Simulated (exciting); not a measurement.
Input of the run:

```xml
<input>
  <title>Sn</title>
  <structure speciespath="./" tshift="false">
    <crystal scale="1">
      <basevect>-3.751119430319 3.751119430319 3.751119430319</basevect>
      <basevect>3.751119430319 -3.751119430319 3.751119430319</basevect>
      <basevect>3.751119430319 3.751119430319 -3.751119430319</basevect>
    </crystal>
    <species speciesfile="Sn.xml" rmt="2.3">
      <atom coord="0.000000000000 0.000000000000 0.000000000000"/>
    </species>
  </structure>
  <groundstate do="fromscratch" ngridk="10 10 10" rgkmax="8" gmaxvr="14" lmaxapw="10" lmaxmat="10" lmaxvr="8" stype="Fermi Dirac" swidth="0.00499791" nempty="36" ValenceRelativity="iora*" epsengy="1e-05" epspot="1e-05" maxscl="60" outputlevel="normal">
    <libxc exchange="XC_GGA_X_B88" correlation="XC_GGA_C_P86"/>
    <spin spinorb="true"/>
  </groundstate>
  <properties>
    <bandstructure>
      <plot1d>
        <path steps="120">
          <point coord="0 0 0" label="G"/>
          <point coord="0.5 -0.5 0.5" label="H"/>
          <point coord="0 0 0.5" label="N"/>
          <point coord="0 0 0" label="G"/>
          <point coord="0.25 0.25 0.25" label="P"/>
          <point coord="0.5 -0.5 0.5" label="H" breakafter="true"/>
          <point coord="0.25 0.25 0.25" label="P"/>
          <point coord="0 0 0.5" label="N"/>
        </path>
      </plot1d>
    </bandstructure>
    <dos nwdos="300" winddos="-0.6 0.5" inttype="tetra" ngrdos="100" nsmdos="0"/>
    <TSvdW/>
  </properties>
</input>
```

System: bcc Sn, space group Im-3m (No. 229), 1 atom in the primitive cell, volume scaled by a factor 1.15.

Level of theory: BP86 with TS dispersion, all-electron LAPW+lo, shipped species files, valence relativity iora*, spin-orbit coupling, no magnetisation, 10×10×10 k mesh, Fermi-Dirac smearing of 0.14 eV; code exciting sodium.

What will the band structure and density of states look like? The path is Γ–H–N–Γ–P–H|P–N.

A metal: 6 spinor bands cross the Fermi level along this path (the two partners of a degenerate pair count as two). Bands cross the Fermi level on every line of the path. The density of states at the Fermi level is about 0.7 per eV and cell (mean within 0.25 eV).

This isn't the form of Sn at room conditions, which is tetragonal (white tin).

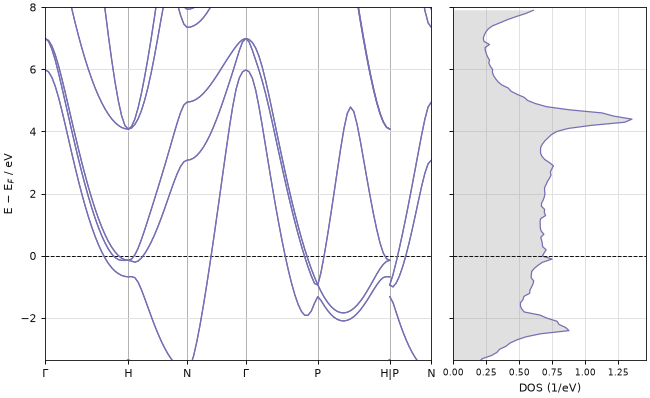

Band structure and density of states. Energies are counted from the Fermi level.

Timing: the exciting run behind this took 3.1 min (wall time) on one thread of Intel Xeon Platinum 8488C (Sapphire Rapids). Command: `OMP_NUM_THREADS=1 exciting_smp`. The host was shared with other jobs, which can slow a run.
